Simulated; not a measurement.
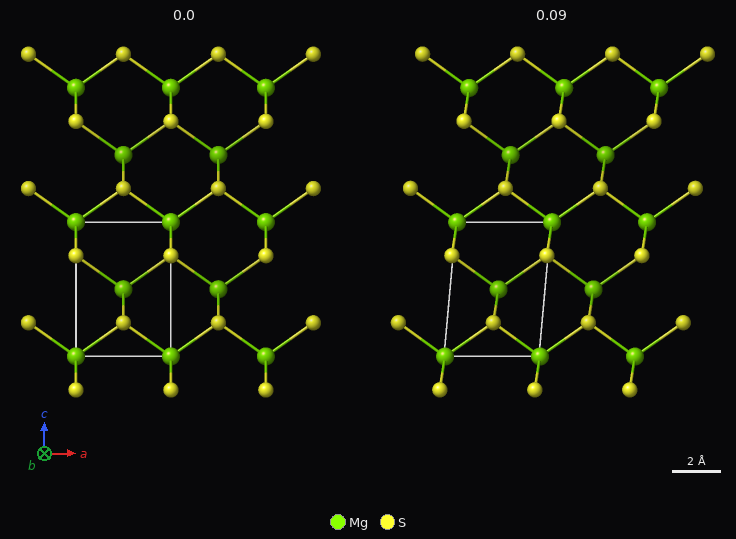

Crystalline MgS (set up in F-43m), under shear of c along a (cell held, atoms relaxed), with energies (extrapolated to zero smearing) counted from the relaxed crystal, which is the row at zero; the cubic crystal is set up in a tetragonal cell with a = a(cubic)/√2 and c = a(cubic). The picture shows the first and the last member. A ball-and-stick model of the cell of the calculation, repeated 2 × 1 × 2 with one cell outlined, seen along the b axis.

Computed with an electronic-structure code: DFT PBE, scalar-relativistic, plane waves, PAW. Set-up: plane-wave cutoff 420 eV; k-point mesh 6 × 6 × 4; occupations gaussian; smearing width 0.02 eV; no spin polarisation; atoms relaxed in a fixed cell; force threshold 0.008 eV/Å.

```
strain  energy (meV/atom)  a (Å)  c (Å)  band gap (eV)
   0.0               0.00  4.029  5.697           3.37
 0.015               0.48  4.029  5.698           3.33
  0.03                  ?      ?      ?              ?
 0.045               4.32  4.029  5.703           3.22
  0.06               7.68  4.029  5.707           3.16
  0.09              17.25  4.029  5.720           3.02
```

One row is withheld. What does the calculation give there?

A parabola through three neighbouring rows (0.0, 0.015, 0.045) gives, with Lagrange weights, (−0.3333)(0.00) + (1.0000)(0.48) + (0.3333)(4.32) = 1.92 meV/atom. The calculation gives 1.92 meV/atom (a = 4.029 Å, c = 5.700 Å). The estimate is right to the digits shown. For the gap a parabola through the rows 0.0, 0.015, 0.045 gives 3.28 eV, and the calculation 3.28 eV (semilocal gaps, lower than measured ones as a rule). From the first member to the last: Mg–S 2.467 → 2.503 Å, Mg–S 2.467 → 2.445 Å.

The whole series:

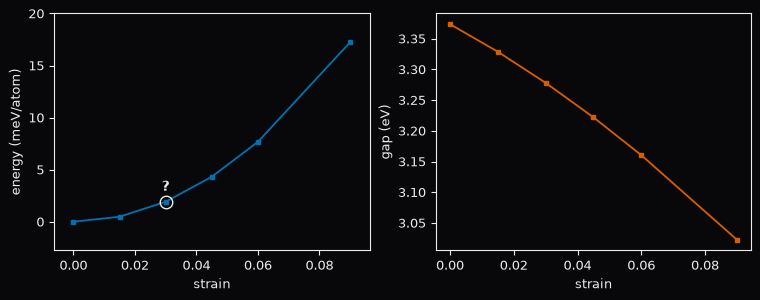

Wall times with 4 atoms in the input, where recorded: PBE single point, 10 s; PBE relaxation (5 runs), 46 to 59 s each. They ran on one thread (processor not recorded). Launch command: `dft run input.yaml --threads 1 --pin off --max-ram 1331MiB --backend cpu --events-out ev --progress --plain --runs-dir out`. The times give a sense of scale, and aren't a controlled comparison. The program was a development build.
